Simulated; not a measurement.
## K$_{3}$VS$_{4}$: single-point calculation (part 1 of 2)

The run: single-point calculation of K$_{3}$VS$_{4}$ (32 atoms in the cell). Method and program: DFT PBEsol, scalar-relativistic, plane waves, PAW, no spin polarisation.

The structure derives from an entry of the Crystallography Open Database. Figures and captions count atoms from 1; the log counts them from 0 in places.

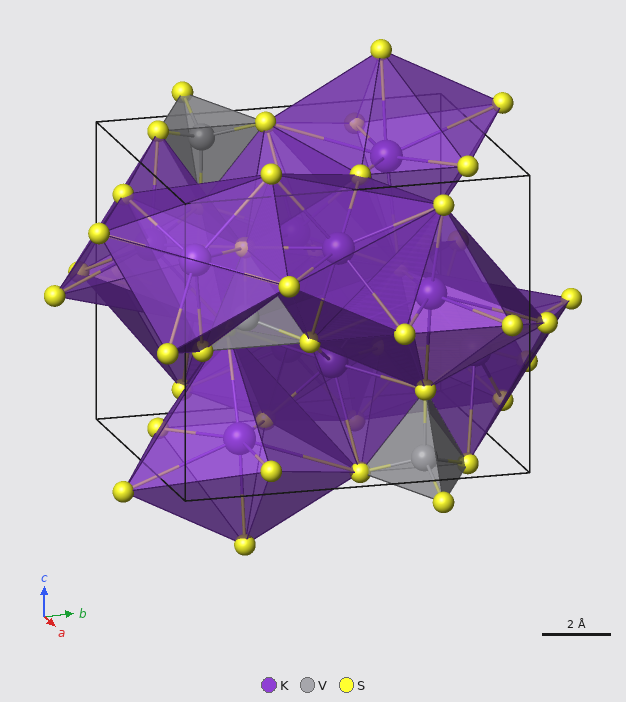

The structure as given in the input (polyhedral view of the cell of the calculation, seen slightly off an axis; polyhedra are completed across the faces of the cell). An atom can appear more than once, as a periodic image.

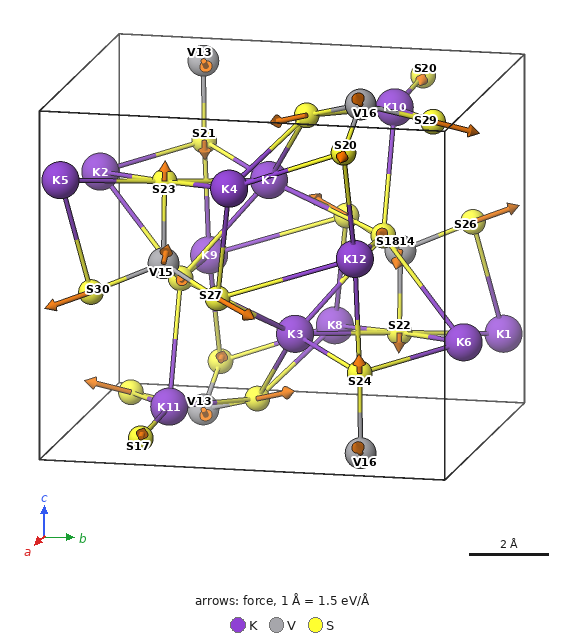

Forces on the atoms as orange arrows (ball-and-stick view of the cell of the calculation, seen slightly off an axis; atoms are numbered from 1 in the order of the input); the smallest are left out. The largest act on S25, S26, S27, S28, S29, S30 and 2 more (1.93 eV/Å); all 4 V atoms (1.00 eV/Å); S21, S22, S23, S24 (0.82 eV/Å); S17, S18, S19, S20 (0.66 eV/Å). The geometry is not a stationary point of this energy.

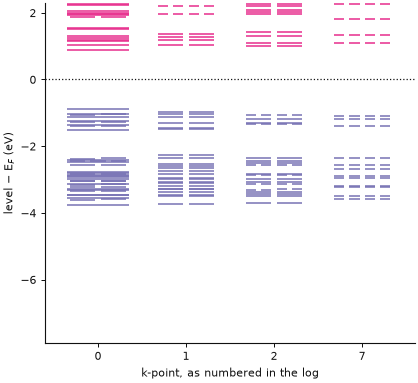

Kohn–Sham levels near the Fermi level (dotted) at the few k-points that the log prints; levels within 0.02 eV of each other stand side by side. Among these points the highest filled and lowest empty levels are 1.77 eV apart, which is the gap on the mesh.

The input that produced these results follows, with the program's output.

## Input
```yaml
crystal:
  lattice:
    - [9.143, 0.0, 0.0]
    - [0.0, 10.59, 0.0]
    - [0.0, 0.0, 9.107]
  atoms:
    - { symbol: K, position: [0.05, 0.958, 0.207] }
    - { symbol: K, position: [0.45, 0.042, 0.707] }
    - { symbol: K, position: [0.55, 0.542, 0.293] }
    - { symbol: K, position: [0.95, 0.458, 0.793] }
    - { symbol: K, position: [0.95, 0.042, 0.793] }
    - { symbol: K, position: [0.55, 0.958, 0.293] }
    - { symbol: K, position: [0.45, 0.458, 0.707] }
    - { symbol: K, position: [0.05, 0.542, 0.207] }
    - { symbol: K, position: [0.143, 0.25, 0.412] }
    - { symbol: K, position: [0.357, 0.75, 0.912] }
    - { symbol: K, position: [0.643, 0.25, 0.088] }
    - { symbol: K, position: [0.857, 0.75, 0.588] }
    - { symbol: V, position: [0.215, 0.25, 0.985] }
    - { symbol: V, position: [0.285, 0.75, 0.485] }
    - { symbol: V, position: [0.715, 0.25, 0.515] }
    - { symbol: V, position: [0.785, 0.75, 0.015] }
    - { symbol: S, position: [0.0, 0.25, 0.076] }
    - { symbol: S, position: [0.5, 0.75, 0.576] }
    - { symbol: S, position: [0.5, 0.25, 0.424] }
    - { symbol: S, position: [0.0, 0.75, 0.924] }
    - { symbol: S, position: [0.203, 0.25, 0.753] }
    - { symbol: S, position: [0.297, 0.75, 0.253] }
    - { symbol: S, position: [0.703, 0.25, 0.747] }
    - { symbol: S, position: [0.797, 0.75, 0.247] }
    - { symbol: S, position: [0.331, 0.094, 0.051] }
    - { symbol: S, position: [0.169, 0.906, 0.551] }
    - { symbol: S, position: [0.831, 0.406, 0.449] }
    - { symbol: S, position: [0.669, 0.594, 0.949] }
    - { symbol: S, position: [0.669, 0.906, 0.949] }
    - { symbol: S, position: [0.831, 0.094, 0.449] }
    - { symbol: S, position: [0.169, 0.594, 0.551] }
    - { symbol: S, position: [0.331, 0.406, 0.051] }
basis:
  ecutwfc: 420
kpoints:
  mp_grid: { grid: [2, 2, 2] }
hamiltonian:
  xc: pbesol
scf:
  occupations: { method: gaussian, width: 0.1 }
output:
  forces: true
  stress: true
  eigenvalues: true
```

Command:
```bash
dft run input.yaml --threads 8 --pin off --max-ram 22528MiB --backend cpu --events-out ev --progress --plain --runs-dir out
```

## What the program printed
```
Engine: dft, x86_64-unknown-linux-gnu
Pseudopotentials: kind: paw
Pseudopotential: K, paw, valence charge 9, recommended cutoff 420 eV (normal), K.paw
Pseudopotential: V, paw, valence charge 13, recommended cutoff 420 eV (normal), V.paw
Pseudopotential: S, paw, valence charge 6, recommended cutoff 420 eV (normal), S.paw
Functional definition: PBEsol
  exchange = pbesol_x
  correlation = pbesol_c
Crystal: 32 atoms, lattice volume = 881.780 Å³
Basis set: ecut = 420 eV, 17291 PW (Γ), exchange–correlation on 128×144×128 points (8 copies of the dense FFT grid, shifted against one another)
Bands: 160, of which v1, the nominal top of the filled ones, is band 128 counted from 1 (127 counted from 0)
Symmetry: 8 space group operations
Space group: Pnma (ITA 62), of the structure as read, at distance tolerance 9.6e-5 Å
k-points: 8
Non-local potential: K, projectors of the file, l = 0: 3, l = 1: 2, l = 2: 2
Non-local potential: V, projectors of the file, l = 0: 3, l = 1: 2, l = 2: 3, l = 3: 1
Non-local potential: S, projectors of the file, l = 0: 2, l = 1: 2, l = 2: 2
PAW form: soft (Blöchl's): semilocal exchange-correlation on the pseudo side does not see the compensation charge
PAW frozen core: K, regenerated for the run's functional, and the local potential with it (the file was generated under x = pbe(κ = 0.804, μ = 0.2195149727645171), c = pbe(β = 0.06672455060314922))
PAW frozen core: V, regenerated for the run's functional, and the local potential with it (the file was generated under x = pbe(κ = 0.804, μ = 0.2195149727645171), c = pbe(β = 0.06672455060314922))
PAW frozen core: S, regenerated for the run's functional, and the local potential with it (the file was generated under x = pbe(κ = 0.804, μ = 0.2195149727645171), c = pbe(β = 0.06672455060314922))
PAW one-centre angular grid: K, 110 points (default); XC on 64 Gauss nodes
PAW one-centre angular grid: V, 590 points (default); XC on 64 Gauss nodes
PAW one-centre angular grid: S, 110 points (default); XC on 64 Gauss nodes
Initial density: superposition of atomic densities (neutral atoms: chi_scale 0, normalization atom), corrected by the library's trained network
Initial wavefunctions: pseudopotential atomic-orbital guess
Functional: x = pbesol(κ = 0.804, μ = 0.12345679012345678), c = pbesol(β = 0.046)
SCF iter   1: F=—  HF=-43928.805119 eV  |F-HF|=—  |Δ(HF+E_count)|=         —  Δρ=4.06e-3  dr2=2.41e-1  ethr=1.77e-3  ⟨swp⟩=6.9  Hψ=4951  notcnv=0  defer=28
preconditioner: auto → Resta (q_TF=auto, 2.220 Å⁻¹)  ε∞=3.7  [insulator: Δε(μ)=1.710 eV  Ē_g=10.730 eV  σ=0.100 eV  W_gap=1.00  n_scr=154 (ndim 8)  ℏωp=17.7 eV  f_vac=0.051  D(μ)=0.00/eV (n_scr^D=0)  ε∞_Penn≈3.7]
SCF iter   2: F=—  HF=-43928.800711 eV  |F-HF|=—  |Δ(HF+E_count)|=   4.41e-3  Δρ=5.55e-3  dr2=3.82e-1  ethr=9.40e-5  ⟨swp⟩=2.0  Hψ=1920  notcnv=0  defer=128
SCF iter   3: F=—  HF=-43928.773380 eV  |F-HF|=—  |Δ(HF+E_count)|=   2.73e-2  Δρ=2.73e-3  dr2=1.19e-1  ethr=9.40e-5  ⟨swp⟩=2.0  Hψ=1536  notcnv=0  defer=128
SCF iter   4: F=—  HF=-43928.763768 eV  |F-HF|=—  |Δ(HF+E_count)|=   9.61e-3  Δρ=9.40e-4  dr2=1.31e-2  ethr=4.64e-5  ⟨swp⟩=2.0  Hψ=1218  notcnv=0  defer=96
automatic band count: iteration 4 solves 148 bands in place of 160: the levels show a gap, and the empty bands left out lie too high to hold charge; the band table lists the bands solved (type scf.n_extra_bands for more)
SCF iter   5: F=—  HF=-43928.763192 eV  |F-HF|=—  |Δ(HF+E_count)|=   5.76e-4  Δρ=2.38e-4  dr2=8.86e-4  ethr=5.13e-6  ⟨swp⟩=2.0  Hψ=1245  notcnv=0  defer=96
SCF iter   6: F=—  HF=-43928.763202 eV  |F-HF|=—  |Δ(HF+E_count)|=   1.03e-5  Δρ=4.96e-5  dr2=3.91e-5  ethr=3.46e-7  ⟨swp⟩=2.0  Hψ=1486  notcnv=0  defer=96
SCF iter   7: F=—  HF=-43928.764709 eV  |F-HF|=—  |Δ(HF+E_count)|=   1.51e-3  Δρ=1.16e-5  dr2=1.67e-6  ethr=1.53e-8  ⟨swp⟩=2.0  Hψ=1539  notcnv=0
SCF iter   8: F=—  HF=-43928.764710 eV  |F-HF|=—  |Δ(HF+E_count)|=   8.25e-7  Δρ=4.73e-6  dr2=3.05e-7  ethr=6.52e-10  ⟨swp⟩=2.0  Hψ=1887  notcnv=0
SCF iter   9: F=-43928.764710 eV  HF=-43928.764710 eV  |F-HF|=1.61e-8  |Δ(HF+E_count)|=   1.54e-8  Δρ=1.26e-6  dr2=2.56e-8  ethr=3.91e-11  ⟨swp⟩=9.0  Hψ=4256  notcnv=0
SCF 1 converged in 9 iterations: F = -43928.764710 eV  dr2 = 2.56e-8
  greatest PAW one-centre occupation: 1.000 electrons in one spin orbital (limit 2), on the V atom at site 15 (counted from 0), in its partial waves of l = 0
SCF converged after 9 iterations
Free energy (F): -43928.764710 eV
Harris-Foulkes:  -43928.764710 eV  (|F-HF|=1.61e-8)
Internal energy: -43928.764710 eV  (E = F + TS)
E sigma→0 (E₀):  -43928.764710 eV
Fermi energy:    4.512918 eV
--- Per-component energies (eV) ---
  E_band       = -2587.283939
  E_kinetic    = 6115.153562
  E_local      = -17689.357125  (includes V_loc(G=0)·N_el)
  E_nonlocal   = 437.991126
  E_hartree    = 6897.188010
  E_xc         = -3662.835127
  E_vxc        = -4027.403432  (∫ρ·V_xc dr)
  E_paw        = -22831.897819  (= ΣΔE_a)
  E_vpaw       = -1218.053235  (= ΣTr[D̂ρ^β])
  E_aug_tail   = 0.001013  (compensation charges beyond the density's cutoff)
  E_ewald      = -13197.892876
  E_core_change = 2.884527  (= ΣΔE_core)
  E_smearing   = -0.000000  (= −TS)
  E_closure    = 0.000000  (closes the sum)
  Σ components = -43928.764710   (vs F -43928.764710, Δ=0.00e0)
--- Forces (eV/Å), atoms counted from 1 ---
  atom   1  K      0.01603829    -0.10407667     0.03024458
  atom   2  K     -0.01603829     0.10407667     0.03024458
  atom   3  K      0.01603829     0.10407667    -0.03024458
  atom   4  K     -0.01603829    -0.10407667    -0.03024458
  atom   5  K     -0.01603829     0.10407667    -0.03024458
  atom   6  K      0.01603829    -0.10407667    -0.03024458
  atom   7  K     -0.01603829    -0.10407667     0.03024458
  atom   8  K      0.01603829     0.10407667     0.03024458
  atom   9  K     -0.01447400     0.00000000     0.05981596
  atom  10  K      0.01447400     0.00000000     0.05981596
  atom  11  K     -0.01447400    -0.00000000    -0.05981596
  atom  12  K      0.01447400    -0.00000000    -0.05981596
  atom  13  V     -0.81470159    -0.00000000    -0.58080079
  atom  14  V      0.81470159    -0.00000000    -0.58080079
  atom  15  V     -0.81470159     0.00000000     0.58080079
  atom  16  V      0.81470159     0.00000000     0.58080079
  atom  17  S     -0.59051662     0.00000000     0.29177020
  atom  18  S      0.59051662     0.00000000     0.29177020
  atom  19  S     -0.59051662    -0.00000000    -0.29177020
  atom  20  S      0.59051662    -0.00000000    -0.29177020
  atom  21  S     -0.13142169    -0.00000000    -0.81124400
  atom  22  S      0.13142169    -0.00000000    -0.81124400
  atom  23  S     -0.13142169     0.00000000     0.81124400
  atom  24  S      0.13142169     0.00000000     0.81124400
  atom  25  S      0.81228107    -1.65894390     0.56124394
  atom  26  S     -0.81228107     1.65894390     0.56124394
  atom  27  S      0.81228107     1.65894390    -0.56124394
  atom  28  S     -0.81228107    -1.65894390    -0.56124394
  atom  29  S     -0.81228107     1.65894390    -0.56124394
  atom  30  S      0.81228107    -1.65894390    -0.56124394
  atom  31  S     -0.81228107    -1.65894390     0.56124394
  atom  32  S      0.81228107     1.65894390     0.56124394
  max |Σ_I F_I| component: 6.66e-16 eV/Å
--- Stress (GPa, compression-positive) ---
        1.094652       0.000000       0.000000
        0.000000       3.034303       0.000000
        0.000000       0.000000       1.115195
  P = ⅓ Tr σ = 1.7481 GPa (17.481 kbar)
--- Band table (eV; the first three rows and the last of 8) ---
```

Time and hardware: the PBEsol single point behind this (32 atoms in its input) needed 7 s on 8 threads of Intel Xeon Platinum 8375C (Ice Lake), with a peak memory of 4.9 GiB. The host was shared, and the program was a development build.
